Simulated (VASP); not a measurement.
Geometry relaxation of Cu

System: Cu (Fm-3m, 1 atom in the cell).
Method: Kohn-Sham DFT of a periodic cell, PBEsol, VASP PAW PBE potentials, recommended, no spin polarisation (VASP 6.6.1).

The structure derives from an entry of the Crystallography Open Database.

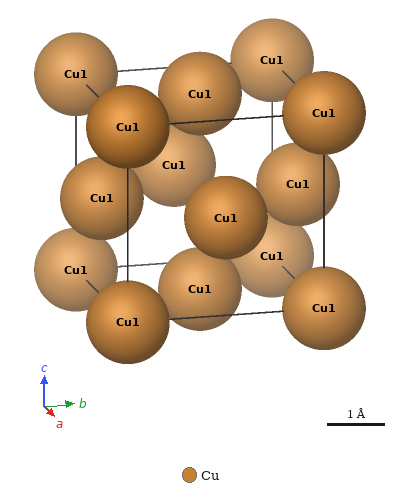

Fig. 1: The starting structure (spheres-only view of the cell 4 times as large as that of the calculation, set on its symmetry axes, seen slightly off an axis; atoms are numbered from 1 in the order of the input).

### INCAR
```
PREC     = Accurate       # precision mode
ENCUT    = 600            # plane-wave cutoff, eV
EDIFF    = 1E-7           # SCF threshold, eV
ISMEAR   = 1              # smearing method
SIGMA    = 0.1            # smearing width, eV
LREAL    = F              # projectors in reciprocal space
LASPH    = T              # aspherical terms in the spheres
NELM     = 80             # most SCF steps
ALGO     = Normal         # electronic algorithm
ISIF     = 2              # what is computed and relaxed
LWAVE    = F              # write WAVECAR
LCHARG   = F              # write CHGCAR
GGA      = PS             # functional
IBRION   = 2              # ionic algorithm
NSW      = 40             # ionic steps
EDIFFG   = -0.01          # ionic threshold
```

### KPOINTS
```
Automatic mesh
0
Gamma
  18 18 18
```

### POSCAR
```
Cu                                      
1.0
    0.0000000000      1.8083483295      1.8083483295
    1.8083483295      0.0000000000      1.8083483295
    1.8083483295      1.8083483295      0.0000000000
  Cu            
     1
Direct
     0.0000000000000000    0.0000000000000000    0.0000000000000000
```

Launched with:
```bash
cat potpaw_PBE.64/Cu/POTCAR > POTCAR
mpirun -np 1 vasp_std > vasp.out
```

### OSZICAR
```
N       E                     dE             d eps       ncg     rms          rms(c)
DAV:   1     0.378533333578E+02    0.37853E+02   -0.61817E+03  3574   0.227E+03
DAV:   2    -0.490811527424E+01   -0.42761E+02   -0.40851E+02  3524   0.205E+02
DAV:   3    -0.537774691787E+01   -0.46963E+00   -0.46792E+00  4170   0.313E+01
DAV:   4    -0.538126956908E+01   -0.35227E-02   -0.35222E-02  4391   0.245E+00
DAV:   5    -0.538130446107E+01   -0.34892E-04   -0.34892E-04  4187   0.193E-01    0.837E+00
DAV:   6    -0.477226075496E+01    0.60904E+00   -0.20725E+01  3697   0.107E+02    0.440E+00
DAV:   7    -0.431319445843E+01    0.45907E+00   -0.32126E+00  3753   0.421E+01    0.521E-01
DAV:   8    -0.430250871627E+01    0.10686E-01   -0.90448E-03  4465   0.223E+00    0.367E-01
DAV:   9    -0.430013346059E+01    0.23753E-02   -0.16050E-02  3862   0.273E+00    0.309E-02
DAV:  10    -0.430013401280E+01   -0.55221E-06   -0.80754E-05  5086   0.198E-01    0.450E-03
DAV:  11    -0.430013529204E+01   -0.12792E-05   -0.10613E-06  4679   0.135E-02    0.104E-03
DAV:  12    -0.430013519541E+01    0.96635E-07   -0.86702E-08  2347   0.651E-03
   1 F= -.43001352E+01 E0= -.43001367E+01  d E =-.430014E+01
```

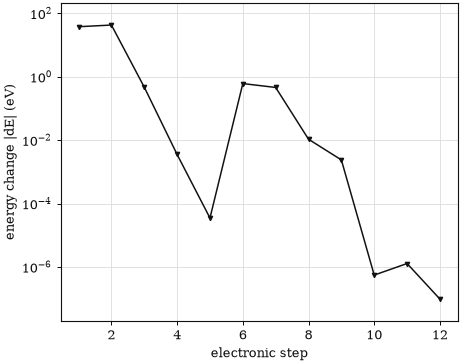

Fig. 2: Convergence of the self-consistent field: energy change |dE| against the electronic step. It takes 12 electronic steps. The density is held fixed in the first few steps, and dE rises again when its update begins.

### Parts of OUTCAR
```
PREC = Accurate
   ENCUT = 600
   EDIFF = 1E-7
   ISMEAR = 1
   LREAL = F
   LASPH = T
   NELM = 80
   ISIF = 2
   GGA = PS
   IBRION = 2
   NSW = 40
   EDIFFG = -0.01

 ion  position               nearest neighbor table
   1  0.000  0.000  0.000-

  LATTYP: Found a face centered cubic cell.
 ALAT       =     3.6166966590

  Lattice vectors:

 A1 = (   0.0000000000,   1.8083483295,   1.8083483295)
 A2 = (   1.8083483295,   0.0000000000,   1.8083483295)
 A3 = (   1.8083483295,   1.8083483295,   0.0000000000)

Analysis of symmetry for initial positions (statically):
=====================================================================
 Subroutine PRICEL returns:
 Original cell was already a primitive cell.

 Routine SETGRP: Setting up the symmetry group for a
 face centered cubic supercell.

 Subroutine GETGRP returns: Found 48 space group operations
 (whereof 48 operations were pure point group operations)
 out of a pool of 48 trial point group operations.

The static configuration has the point symmetry O_h .

Analysis of symmetry for dynamics (positions and initial velocities):
=====================================================================
 Subroutine PRICEL returns:
 Original cell was already a primitive cell.

 Routine SETGRP: Setting up the symmetry group for a
 face centered cubic supercell.

 Subroutine GETGRP returns: Found 48 space group operations
 (whereof 48 operations were pure point group operations)
 out of a pool of 48 trial point group operations.

The dynamic configuration has the point symmetry O_h .

 Subroutine INISYM returns: Found 48 space group operations
 (whereof 48 operations are pure point group operations),
 and found     1 'primitive' translations

----------------------------------------------------------------------------------------

                                     Primitive cell

  volume of cell :      11.8270

  direct lattice vectors                    reciprocal lattice vectors
     0.000000000  1.808348330  1.808348330    -0.276495403  0.276495403  0.276495403
     1.808348330  0.000000000  1.808348330     0.276495403 -0.276495403  0.276495403
     1.808348330  1.808348330  0.000000000     0.276495403  0.276495403 -0.276495403

  length of vectors
     2.557390733  2.557390733  2.557390733     0.478904086  0.478904086  0.478904086

  position of ions in fractional coordinates (direct lattice)
     0.000000000  0.000000000  0.000000000

  ion indices of the primitive-cell ions
   primitive index   ion index
                 1           1

----------------------------------------------------------------------------------------

 KPOINTS: Automatic mesh

Automatic generation of k-mesh.
 Grid dimensions read from file:
 generate k-points for:   18   18   18

 Generating k-lattice:

  Cartesian coordinates                     Fractional coordinates (reciprocal lattice)
    -0.015360856  0.015360856  0.015360856     0.055555556  0.000000000  0.000000000
     0.015360856 -0.015360856  0.015360856     0.000000000  0.055555556  0.000000000
     0.015360856  0.015360856 -0.015360856     0.000000000  0.000000000  0.055555556

  Length of vectors
     0.026605783  0.026605783  0.026605783

  Shift w.r.t. Gamma in fractional coordinates (k-lattice)
     0.000000000  0.000000000  0.000000000

 Subroutine IBZKPT returns following result:
 ===========================================

 Found    195 irreducible k-points:

 Following reciprocal coordinates:
            Coordinates               Weight
  0.000000  0.000000  0.000000      1.000000
  0.055556  0.000000  0.000000      8.000000
  0.111111  0.000000  0.000000      8.000000
  0.166667  0.000000  0.000000      8.000000
  0.222222  0.000000  0.000000      8.000000
  0.277778  0.000000  0.000000      8.000000
  0.333333  0.000000  0.000000      8.000000
  0.388889  0.000000  0.000000      8.000000
  0.444444  0.000000  0.000000      8.000000
  0.500000  0.000000  0.000000      4.000000
  0.055556  0.055556  0.000000      6.000000
  0.111111  0.055556  0.000000     24.000000
  0.166667  0.055556  0.000000     24.000000
  0.222222  0.055556  0.000000     24.000000
  0.277778  0.055556  0.000000     24.000000
  0.333333  0.055556  0.000000     24.000000
  0.388889  0.055556  0.000000     24.000000
  0.444444  0.055556  0.000000     24.000000
  0.500000  0.055556  0.000000     24.000000
 -0.444444  0.055556  0.000000     24.000000
 -0.388889  0.055556  0.000000     24.000000
 -0.333333  0.055556  0.000000     24.000000
 -0.277778  0.055556  0.000000     24.000000
 -0.222222  0.055556  0.000000     24.000000
 [... further k-points ...]
   k-points           NKPTS =    195   k-points in BZ     NKDIM =    195   number of bands    NBANDS=      9
   number of dos      NEDOS =    301   number of ions     NIONS =      1
   total plane-waves  NPLWV =   8000
   dimension x,y,z NGX =    20 NGY =   20 NGZ =   20
   dimension x,y,z NGXF=    40 NGYF=   40 NGZF=   40
   ions per type =               1
   NGX,Y,Z   is equivalent  to a cutoff of  13.00, 13.00, 13.00 a.u.
   NGXF,Y,Z  is equivalent  to a cutoff of  26.00, 26.00, 26.00 a.u.
 SYSTEM =  unknown system
   PREC   = accura    normal or accurate (medium, high low for compatibility)
   ISTART =      0    job   : 0-new  1-cont  2-samecut
   ICHARG =      2    charge: 1-file 2-atom 10-const
   ISPIN  =      1    spin polarized calculation?
   LNONCOLLINEAR =      F non collinear calculations
   LSORBIT =      F    spin-orbit coupling
   LASPH  =      T    aspherical Exc in radial PAW
   ENCUT  =  600.0 eV  44.10 Ry    6.64 a.u.   5.11  5.11  5.11*2*pi/ulx,y,z
   NELM   =     80;   NELMIN=  2; NELMDL= -5     # of ELM steps
   EDIFF  = 0.1E-06   stopping-criterion for ELM
   LREAL  =      F    real-space projection
   EDIFFG = -.1E-01   stopping-criterion for IOM
   NSW    =     40    number of steps for IOM
   IBRION =      2    ionic relax: 0-MD 1-quasi-New 2-CG
   NFREE  =      1    steps in history (QN), initial steepest desc. (CG)
   ISIF   =      2    stress and relaxation
   ISYM   =      2    0-nonsym 1-usesym 2-fastsym
   POTIM  = 0.5000    time-step for ionic-motion
   TEBEG  =    0.0;   TEEND  =   0.0 temperature during run
   PSTRESS=    0.0 pullay stress
   NELECT =      11.0000    total number of electrons
   NUPDOWN=      -1.0000    fix difference up-down
   EMIN   =  10.00;   EMAX   =-10.00  energy-range for DOS
   EFERMI =   0.00;   METHOD = LEGACY
   ISMEAR =     1;   SIGMA  =   0.10  broadening in eV -4-tet -1-fermi 0-gaus
   EFERMI_NEDOS =   21; number of points for ismear=-14 and -15
   IALGO  =     38    algorithm
   IMIX   =      4    mixing-type and parameters
     AMIX     =   0.40;   BMIX     =  1.00
     AMIX_MAG =   1.60;   BMIX_MAG =  1.00
  volume/ion in A,a.u.               =      11.83        79.81
  Fermi-wavevector in a.u.,A,eV,Ry     =   1.598013  3.019807 34.744456  2.553646
  Thomas-Fermi vector in A             =   2.695529
   LORBIT       =      0    0 simple, 1 ext, 2 COOP (PROOUT), +10 PAW based schemes
   GGA     = PS    functional components
   LHFCALC =     F    Hartree Fock is set to
   AEXX    =    0.0000 exact exchange contribution
   IVDW    =     0    specifies the selected vdW correction
   LEPSILON=     F    determine dielectric tensor
   LRPA    =     F    only Hartree local field effects (RPA)
 conjugate gradient relaxation of ions
 non-spin polarized calculation
 Methfessel and Paxton  Order N= 1 SIGMA  =   0.10
  energy-cutoff  :      600.00
  volume of cell :       11.83
 maximum number of plane-waves:       411
   NGX = 11   NGY = 11   NGZ = 11

 number of electron      11.0000001 magnetization

 Free energy of the ion-electron system (eV)
  ---------------------------------------------------
  ext. energy  EPLUGINS =         0.00000000
  ---------------------------------------------------
  free energy    TOTEN  =        -4.30013520 eV

  energy without entropy =       -4.30013964  energy(sigma->0) =       -4.30013668

 E-fermi :   7.3418     XC(G=0): -12.8988     alpha+bet :-13.4052

 val. band max:        7.2995591081   @ k =   0.5000   0.3333   0.1667
 cond. band min:       7.3588030150   @ k =   0.5000   0.2778   0.1111
 fundamental gap:      0.0592439068
 Fermi energy:         7.3417993135

 k-point     1 :       0.0000    0.0000    0.0000
  band No.  band energies     occupation
      1      -1.9947      2.00000
      2       4.3680      2.00000
      3       4.3680      2.00000
      4       4.3680      2.00000
      5       5.1986      2.00000
      6       5.1986      2.00000
      7      29.9540      0.00000
      8      32.5578      0.00000
      9      32.5578      0.00000

 k-point     2 :       0.0556    0.0000    0.0000
  band No.  band energies     occupation
      1      -1.8823      2.00000
      2       4.3439      2.00000
      3       4.3895      2.00000
      4       4.3895      2.00000
      5       5.1900      2.00000
      6       5.1900      2.00000
      7      29.2981      0.00000
      8      31.2027      0.00000
      9      32.1897      0.00000

 k-point     3 :       0.1111    0.0000    0.0000
  band No.  band energies     occupation
      1      -1.5487      2.00000
      2       4.2784      2.00000
      3       4.4452      2.00000
      4       4.4452      2.00000
      5       5.1725      2.00000
      6       5.1725      2.00000
      7      26.8551      0.00000
      8      30.6341      0.00000
      9      31.5186      0.00000

 k-point     4 :       0.1667    0.0000    0.0000
  band No.  band energies     occupation
      1      -1.0068      2.00000
      2       4.1921      2.00000
      3       4.5071      2.00000
      4       4.5071      2.00000
      5       5.1723      2.00000
      6       5.1723      2.00000
      7      23.9801      0.00000
      8      30.3796      0.00000
      9      30.8798      0.00000

 k-point     5 :       0.2222    0.0000    0.0000
  band No.  band energies     occupation
      1      -0.2848      2.00000
      2       4.1219      2.00000
      3       4.5333      2.00000
      4       4.5333      2.00000
      5       5.2269      2.00000
      6       5.2269      2.00000
      7      21.1520      0.00000
      8      30.0390      0.00000
      9      30.3507      0.00000

 [... the levels of 18 k-points are left out ...]

 k-point    24 :      -0.2222    0.0556    0.0000
  band No.  band energies     occupation
      1       0.0774      2.00000
      2       4.0738      2.00000
      3       4.5264      2.00000
      4       4.5650      2.00000
      5       5.1491      2.00000
      6       5.3929      2.00000
      7      20.3164      0.00000
      8      27.2890      0.00000
      9      30.9931      0.00000

 [... further k-points ...]

------------------------ aborting loop because EDIFF is reached ----------------------------------------

  FORCE on cell =-STRESS in cart. coord.  units (eV):
  Direction    XX          YY          ZZ          XY          YZ          ZX
  --------------------------------------------------------------------------------------
  -------------------------------------------------------------------------------------
  Total       -0.4267072     -0.4267072     -0.4267072      0.0000000      0.0000000      0.0000000
  in kB      -57.8048545    -57.8048545    -57.8048545      0.0000000      0.0000000      0.0000000
  external PRESSURE =     -57.8048545 kB  Pullay stress =       0.0000000 kB

 VOLUME and BASIS-vectors are now :
 -----------------------------------------------------------------------------
  energy-cutoff  :      600.00
  volume of cell :       11.83
      direct lattice vectors                 reciprocal lattice vectors
     0.000000000  1.808348330  1.808348330    -0.276495403  0.276495403  0.276495403
     1.808348330  0.000000000  1.808348330     0.276495403 -0.276495403  0.276495403
     1.808348330  1.808348330  0.000000000     0.276495403  0.276495403 -0.276495403

 POSITION                                       TOTAL-FORCE (eV/Angst)
 -----------------------------------------------------------------------------------
      0.00000      0.00000      0.00000         0.000000      0.000000      0.000000
 -----------------------------------------------------------------------------------
    total drift:                                0.000000      0.000000      0.000000

  FREE ENERGIE OF THE ION-ELECTRON SYSTEM (eV)
  ---------------------------------------------------
  free  energy   TOTEN  =        -4.3001351954 eV

  energy  without entropy=       -4.3001396448  energy(sigma->0) =       -4.30013668

 reached required accuracy - stopping structural energy minimisation
```

### CONTCAR
```
Cu
   1.00000000000000
     0.0000000000000000    1.8083483295000000    1.8083483295000000
     1.8083483295000000    0.0000000000000000    1.8083483295000000
     1.8083483295000000    1.8083483295000000    0.0000000000000000
  Cu
     1
Direct
     0.0000000000000000    0.0000000000000000    0.0000000000000000

  0.00000000E+00  0.00000000E+00  0.00000000E+00
```

### Summary

- outcome: converged
- space group (tolerance 0.01 Å): Fm-3m (225)
- electrons treated: 11
- free energy: −4.3001 eV
- Fermi energy: 7.342 eV
- gap on the k-point mesh: none (metallic)
- pressure: −5.78 GPa
- final volume: 11.83 Å³
- largest force (length of the vector): under 0.001 eV/Å
- hardware: 1 thread of Intel Xeon (Granite Rapids), 64 GiB of memory available, shared host
- wall time: 11 s
- peak memory: 0.14 GiB

### Remarks

The cell is under a tension of 5.8 GPa at this level, so it is not at its volume of zero pressure.
